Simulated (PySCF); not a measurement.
# A series of single points on Cs

System: Cs (1 atom in the cell).
Method: Kohn-Sham DFT of a periodic cell in Gaussian orbitals, PBE, DZVP-MOLOPT-SR/GTH-PBE, no spin polarisation (PySCF 2.14.0).

The 7 runs differ only in the geometry, by an even scaling of the cell at fixed fractional positions. The structure derives from a Materials Project entry.

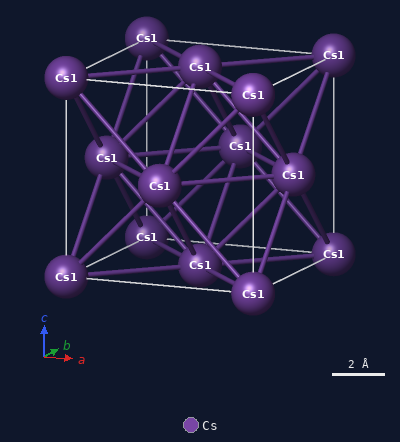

Figure 1. The structure of run 4 (ball-and-stick view of the cell 4 times as large as that of the calculation, set on its symmetry axes, seen slightly off an axis; atoms are numbered from 1 in the order of the input).

**Input of run 4**
```python
import json
import numpy as np
from pyscf.pbc import gto, scf, dft, df

cell = gto.Cell()
cell.a = '''
  0.0000000000    3.9483357400    3.9483357400
  3.9483357400    0.0000000000    3.9483357400
  3.9483357400    3.9483357400    0.0000000000'''
cell.atom = '''
Cs   0.0000000000    0.0000000000    0.0000000000'''
cell.unit = 'A'
cell.basis = 'DZVP-MOLOPT-SR-GTH-q9'
cell.pseudo = 'GTH-PBE-q9'
cell.ke_cutoff = 50  # hartree
cell.exp_to_discard = 0.02
cell.precision = 1e-08
cell.space_group_symmetry = True
cell.symmorphic = False
cell.max_memory = 2940  # MB
cell.verbose = 4
cell.build()

res = {}
kpts = cell.make_kpts([6, 6, 6], space_group_symmetry=True, time_reversal_symmetry=True)
cell.space_group_symmetry = False  # the mesh holds the operations; no search on the supercells of the integral code
mf = dft.KRKS(cell, kpts, xc='pbe')
mf = mf.multigrid_numint()
mf = mf.smearing(sigma=0.00183747, method='fermi')  # hartree
mf.conv_tol = 1e-07
mf.max_cycle = 60

mf.kernel()
res.update(converged=bool(mf.converged), e_tot=mf.e_tot, nelec=cell.nelectron, nao=cell.nao, mesh=list(map(int, cell.mesh)), a=cell.lattice_vectors().tolist(), coords=cell.atom_coords().tolist(),
           mo_energy=[np.real(x).tolist() for x in mf.mo_energy], mo_occ=[np.real(x).tolist() for x in mf.mo_occ])
res.update(e_free=mf.e_free, e_zero=mf.e_zero)
res.update(kpts=kpts.kpts_scaled_ibz.tolist(), weights=kpts.weights_ibz.tolist())
res['parts'] = {k: float(np.real(v)) for k, v in mf.scf_summary.items() if np.isscalar(v)}
json.dump(res, open('results.json', 'w'))
if not mf.converged:
    raise SystemExit('SCF not converged')

print('levels (eV)')
for i, kp in enumerate(res['kpts'][:40]):
    print('k %7.4f %7.4f %7.4f  ' % tuple(kp), ' '.join('%.3f' % (x * 27.211386) for x in res['mo_energy'][i][:10]))

mf = mf.to_khf()  # unfold to the whole mesh
kpts = mf.kpts
# Mulliken populations
dm, s = np.asarray(mf.make_rdm1()), np.asarray(mf.get_ovlp())
sites = cell.aoslice_by_atom()[:, 2:]
tot = np.einsum('kij,kji->i', dm, s).real / len(kpts)
res['mulliken'] = [cell.atom_charge(i) - tot[a0:a1].sum() for i, (a0, a1) in enumerate(sites)]
print('Mulliken charges', np.round(res['mulliken'], 5))

# density of states, Gaussians of 0.15 eV
e = np.asarray(mf.mo_energy).real.reshape(1, -1) * 27.211386
ef = mf.get_fermi()
ef = np.max(ef) * 27.211386
x = np.arange(-15, 10.01, 0.1) + round(ef, 1)
dos = np.exp(-((x[:, None, None] - e) / 0.15) ** 2 / 2).sum(-1).T / (0.15 * np.sqrt(2 * np.pi) * len(kpts)) * 2
res.update(dos_e=x.tolist(), dos=dos.tolist())
for a, b in zip(x[::5], dos.T[::5]):
    print('%8.2f' % a, ' '.join('%9.4f' % y for y in b))

# density on a uniform mesh
grids = dft.gen_grid.UniformGrids(cell)
grids.mesh = [29, 29, 29]
grids.build()
ni = dft.numint.KNumInt()
rho = [ni.get_rho(cell, x, grids, kpts) for x in [dm]]
np.save('rho.npy', np.reshape(rho, (-1, *grids.mesh)))
res['done'] = True
json.dump(res, open('results.json', 'w'))
```

Command:
```bash
OMP_NUM_THREADS=2 python -u run.py > log
```

Run 3 has the same physical settings and fractional positions; its lattice vectors (Å) are:
```
   0.000000    3.921836    3.921836
   3.921836    0.000000    3.921836
   3.921836    3.921836    0.000000
```

**Results, with one run withheld**

```tsv
run	volume per atom (Å³)	free energy per atom, from the lowest run given (meV)
1	115.718	4.02
2	118.180	2.01
3	120.642	?
4	123.104	0.05
5	125.566	0.00
6	128.028	0.45
7	130.490	1.47
```

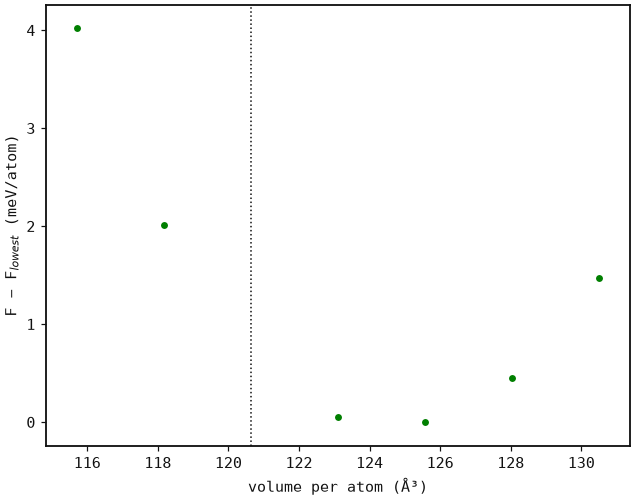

Figure 2. Free energy per atom of the runs given; the dotted line marks run 3.

Estimate the energy of run 3 from the others.

A cubic polynomial in V^(−2/3) (the Birch–Murnaghan form), fitted to the 6 runs given, misses them by at most 0.02 meV per atom. With x = V^(−2/3) − 0.04036 Å⁻², it reads F = 0.019603 + 559.31 x + 1.0065e+06 x² − 1.2845e+07 x³ (meV per atom). At run 3 it gives 0.71 meV per atom, and the run itself gives 0.70. The fit has its minimum at 124.609 Å³ per atom, where V d²F/dV² gives 1.87 GPa: the bulk modulus at this level, since symmetry fixes the shape and the positions.

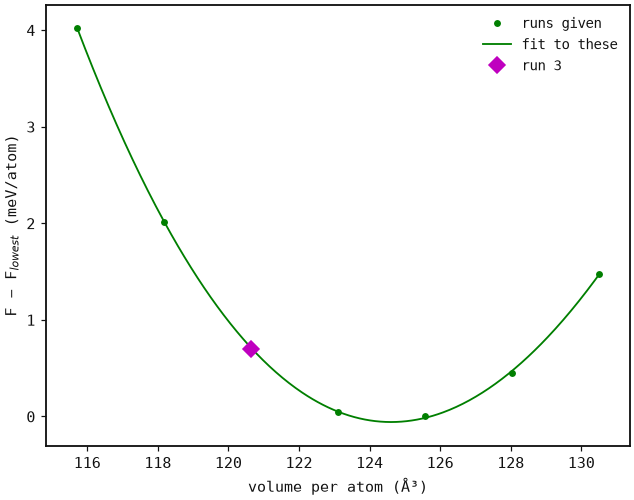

Figure 3. The fit and the withheld run.

**Output, shortened to warnings, some set-up lines, iterations and results (run 3)**
```
k-points in IBZ                         weights
[...]
cycle= 1 E= -20.1348309209789  delta_E= -0.33  |g|= 0.0935  |ddm|= 5.39
cycle= 2 E= -20.1355369487779  delta_E= -0.000706  |g|= 0.0257  |ddm|= 1.78
cycle= 3 E= -20.1355858963741  delta_E= -4.89e-05  |g|= 8.73e-05  |ddm|= 0.378
cycle= 4 E= -20.1355859879487  delta_E= -9.16e-08  |g|= 2.63e-06  |ddm|= 0.00176
    sigma = 0.00183747  Optimized mu = 0.0784708367158  entropy = 0.21463732705
nelec by numeric integration = 9.000000000011246
    Total E(T) = -20.1355859925299  Free energy = -20.1359803821793  E0 = -20.1357831873546
Extra cycle  E= -20.1355859925299  delta_E= -4.58e-09  |g|= 5.23e-07  |ddm|= 5.1e-05
converged SCF energy = -20.1355859925299
levels (eV)
k  0.0000  0.0000  0.0000   -21.832 -8.614 -8.614 -8.614 0.482 6.744 6.744 6.887 6.887 6.887
k  0.5000  0.5000  0.0000   -21.825 -8.720 -8.655 -8.655 3.155 3.470 6.061 6.061 6.942 7.047
k  0.5000  0.5000  0.5000   -21.827 -8.727 -8.629 -8.629 2.223 2.822 6.947 6.947 7.133 7.133
k  0.6667  0.6667 -0.0000   -21.827 -8.694 -8.644 -8.644 1.831 5.477 5.477 5.798 6.890 8.090
k  0.6667  0.6667  0.3333   -21.826 -8.690 -8.689 -8.641 2.750 3.418 3.810 5.389 6.944 7.690
k  0.6667  0.6667  0.6667   -21.828 -8.699 -8.625 -8.625 1.482 3.643 6.278 6.278 7.008 7.008
k  0.8333  0.5000  0.3333   -21.825 -8.704 -8.671 -8.656 2.976 3.417 3.728 4.661 7.046 7.230
k  0.8333  0.5000  0.5000   -21.826 -8.709 -8.662 -8.648 2.570 3.600 4.661 5.576 7.001 7.223
k  0.8333  0.6667  0.3333   -21.826 -8.701 -8.673 -8.645 2.900 2.939 3.978 4.955 6.989 7.346
k  0.8333  0.6667  0.5000   -21.827 -8.698 -8.659 -8.639 2.075 3.761 4.067 5.676 6.973 7.188
k  0.8333  0.8333 -0.0000   -21.830 -8.641 -8.624 -8.624 0.845 5.326 5.326 6.791 6.976 7.260
k  0.8333  0.8333  0.1667   -21.828 -8.682 -8.633 -8.633 1.423 4.013 5.326 6.719 6.905 7.126
k  0.8333  0.8333  0.3333   -21.827 -8.715 -8.646 -8.635 2.292 2.993 5.564 5.642 6.982 7.120
k  0.8333  0.8333  0.5000   -21.827 -8.706 -8.649 -8.629 1.980 3.331 5.003 5.887 6.896 7.127
k  0.8333  0.8333  0.6667   -21.829 -8.669 -8.636 -8.620 1.180 4.104 5.274 6.584 6.856 6.945
k  0.8333  0.8333  0.8333   -21.831 -8.642 -8.617 -8.617 0.755 5.048 6.131 6.131 6.824 6.824
Mulliken charges [-0.]
```

Cost: 7 timed runs behind this needed 79 s to 1.7 min of wall time each (median 83 s), on 2 threads of Arm Neoverse V1. The hosts were shared, so the times are rough.
